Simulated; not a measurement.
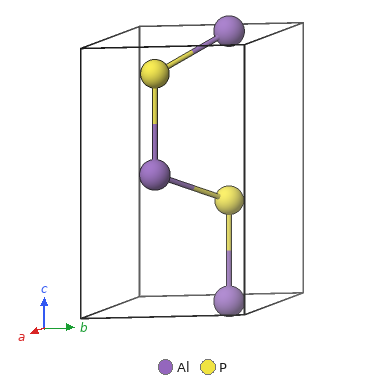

System: AlP, space group P6_3mc (No. 186). The picture shows the cell.

Input file:
```
crystal:
  lattice:
    - [3.7115006151, 0.0, 0.0]
    - [-1.8557503075, 3.2142538188, 0.0]
    - [0.0, 0.0, 6.1061916381]
  atoms:
    - { symbol: Al, position: [0.3333333333, 0.6666666667, 0.0004580799] }
    - { symbol: Al, position: [0.6666666667, 0.3333333333, 0.5004580799] }
    - { symbol: P, position: [0.3333333333, 0.6666666667, 0.3745419201] }
    - { symbol: P, position: [0.6666666667, 0.3333333333, 0.8745419201] }
basis:
  ecutwfc: 420
kpoints:
  mp_grid: { grid: [12, 12, 6] }
hamiltonian:
  xc: pbe
scf:
  occupations: { method: fixed }
output:
  forces: true
  stress: true
  eigenvalues: true
  polarization: {}
elastic:
  mode: relaxed_ion
  stencil: two_point
```

Command:
```bash
dft run input.yaml --threads 1 --pin off --max-ram 3072MiB --backend cpu --events-out ev --progress --plain --runs-dir out
```

Calculation: proper piezoelectric stress tensor of an insulator from Berry phases at small strains, Voigt columns xx yy zz yz xz xy, Cartesian axes of the cell vectors; plane waves with PAW datasets, Γ-centred k mesh. Level: PBE, no spin polarisation.

```
         setting    value
     wave cutoff   420 eV
          k mesh  12×12×6
     occupations    fixed
        pressure   15 GPa
            ions  relaxed
strain amplitude    0.002
```

Predict the piezoelectric tensor e in Voigt notation.

The largest component is e33 = 0.505 C/m². Five components exceed 1 % of the largest: e15 = −0.212, e24 = −0.212, e31 = −0.264, e32 = −0.264, e33 = 0.505 C/m².

|  | xx | yy | zz | yz | xz | xy |
| --- | --- | --- | --- | --- | --- | --- |
| x | 0.000 | 0.000 | 0.000 | 0.000 | −0.212 | 0.000 |
| y | 0.000 | 0.000 | 0.000 | −0.212 | 0.000 | 0.000 |
| z | −0.264 | −0.264 | 0.505 | 0.000 | 0.000 | 0.000 |

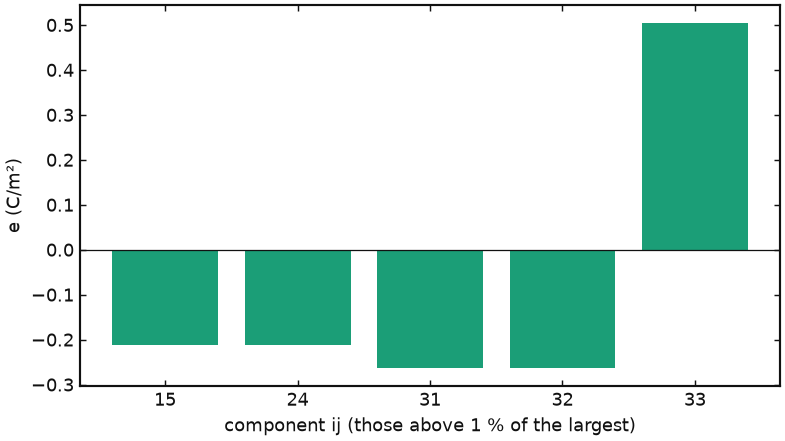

The PBE elastic-constant run behind this (4 atoms in its input) took 9.3 min of wall time on one thread of Arm Neoverse V1, with a peak memory of 0.7 GiB. The host was shared with other jobs. The program was a development build.
